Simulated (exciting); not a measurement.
# A series of single points on ThP

System: ThP (2 atoms in the cell).
Method: Kohn-Sham DFT of a periodic cell, PBEsol, all-electron LAPW+lo, shipped species files, no spin polarisation (exciting sodium).

The 5 runs differ only in the geometry, by an even scaling of the cell at fixed fractional positions. The structure derives from an entry of the Crystallography Open Database.

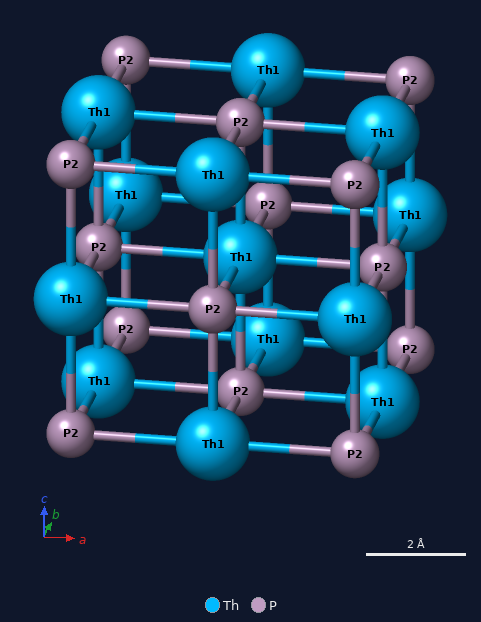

Figure 1. The structure of run 3 (ball-and-stick view of the cell 4 times as large as that of the calculation, set on its symmetry axes, seen at an oblique angle; atoms are numbered from 1 in the order of the input).

**Input of run 3**
```
<input>
  <title>ThP</title>
  <structure speciespath="./" tshift="false">
    <crystal scale="1">
      <basevect>0.000000000000 5.539326467211 5.539326467211</basevect>
      <basevect>5.539326467211 0.000000000000 5.539326467211</basevect>
      <basevect>5.539326467211 5.539326467211 0.000000000000</basevect>
    </crystal>
    <species speciesfile="Th.xml" rmt="2.3">
      <atom coord="0.500000000000 0.500000000000 0.500000000000"/>
    </species>
    <species speciesfile="P.xml" rmt="2">
      <atom coord="0.000000000000 0.000000000000 0.000000000000"/>
    </species>
  </structure>
  <groundstate do="fromscratch" ngridk="8 8 8" rgkmax="8.3" gmaxvr="14" lmaxapw="10" lmaxmat="10" lmaxvr="8" xctype="GGA_PBE_SOL" stype="Fermi Dirac" swidth="0.00183747" nempty="16" ValenceRelativity="iora*" epsengy="1e-05" epspot="1e-05" maxscl="60" outputlevel="normal"/>
</input>
```

Command:
```bash
OMP_NUM_THREADS=1 exciting_smp
```

Run 4 has the same physical settings and fractional positions; its lattice vectors (Å) are:
```
   0.000000    2.950320    2.950320
   2.950320    0.000000    2.950320
   2.950320    2.950320    0.000000
```

**Results, with one run withheld**

| run | volume per atom (Å³) | free energy per atom, from the lowest run given (meV) |
| --- | --- | --- |
| 1 | 24.199 | 0.54 |
| 2 | 24.693 | 0.00 |
| 3 | 25.187 | 7.01 |
| 4 | 25.681 | ? |
| 5 | 26.175 | 39.28 |

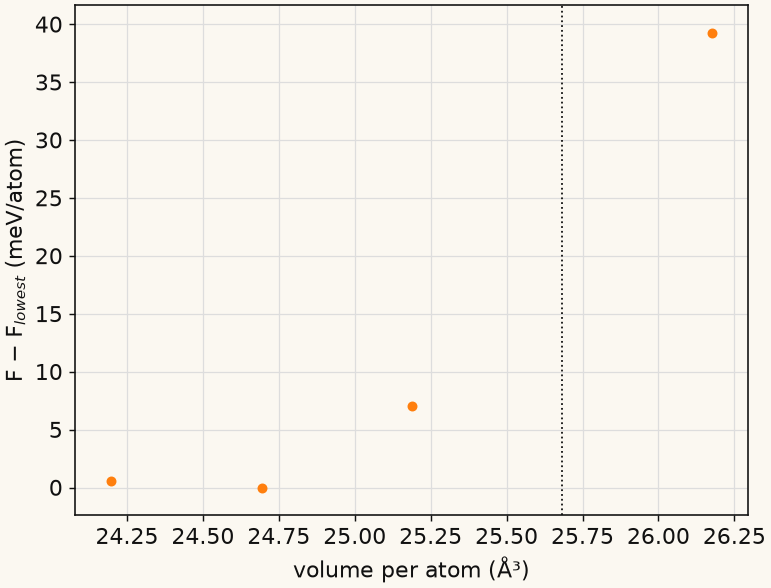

Figure 2. Free energy per atom of the runs given; the dotted line marks run 4.

Fit the runs given and predict run 4.

A quadratic polynomial in V^(−2/3) (the Birch–Murnaghan form), fitted to the 4 runs given, misses them by at most 0.12 meV per atom. With x = V^(−2/3) − 0.11682 Å⁻², it reads F = 4.2732 − 5371 x + 1.4683e+06 x² (meV per atom). At run 4 it gives 20.18 meV per atom, and the run itself gives 20.31. The fit has its minimum at 24.468 Å³ per atom, where V d²F/dV² gives 120 GPa: the bulk modulus at this level, since symmetry fixes the shape and the positions.

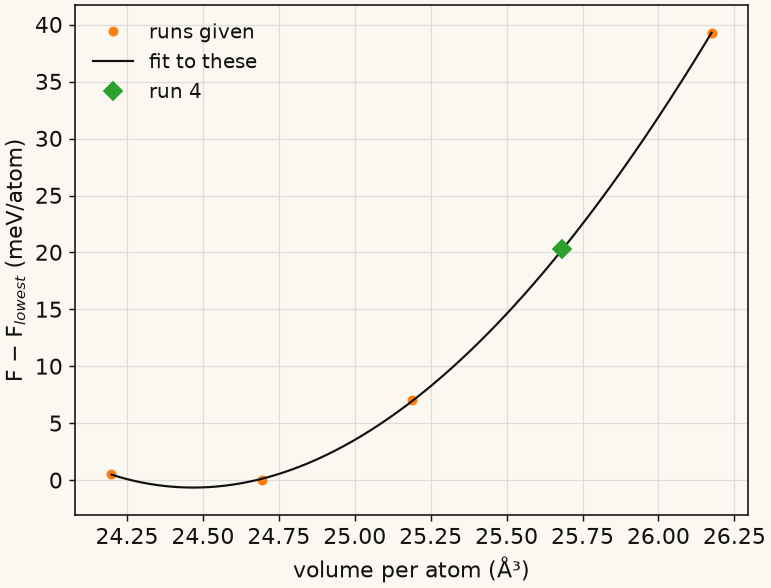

Figure 3. The fit and the withheld run.

**Some lines of the output (run 4)**
```
[...]
 Absolute change in total energy   (target) :  0.321864E-03  ( 0.100000E-04)
 Total energy                               :    -26871.60199785
 Fermi energy                               :         0.40688208
 DOS at Fermi energy (states/Ha/cell)       :        46.39796182
 Absolute change in total energy   (target) :  0.105534E-03  ( 0.100000E-04)
 Total energy                               :    -26871.60199084
 Fermi energy                               :         0.40688209
 DOS at Fermi energy (states/Ha/cell)       :        46.39795559
 Absolute change in total energy   (target) :  0.701141E-05  ( 0.100000E-04)
 Total energy                               :    -26871.60199313
 DOS at Fermi energy (states/Ha/cell)       :        46.39795664
 Absolute change in total energy   (target) :  0.228539E-05  ( 0.100000E-04)
 Total energy                               :    -26871.60199341
 DOS at Fermi energy (states/Ha/cell)       :        46.39795682
```

Notes: Spin–orbit coupling is left out, which matters for Th.

Wall-clock times with 2 atoms in the input: PBEsol equation of state (4 runs), 1.8 to 2.9 min each; PBEsol single point, 2.2 min. They ran on one thread of Arm Neoverse V1. This isn't a like-for-like benchmark. The hosts were shared with other jobs.
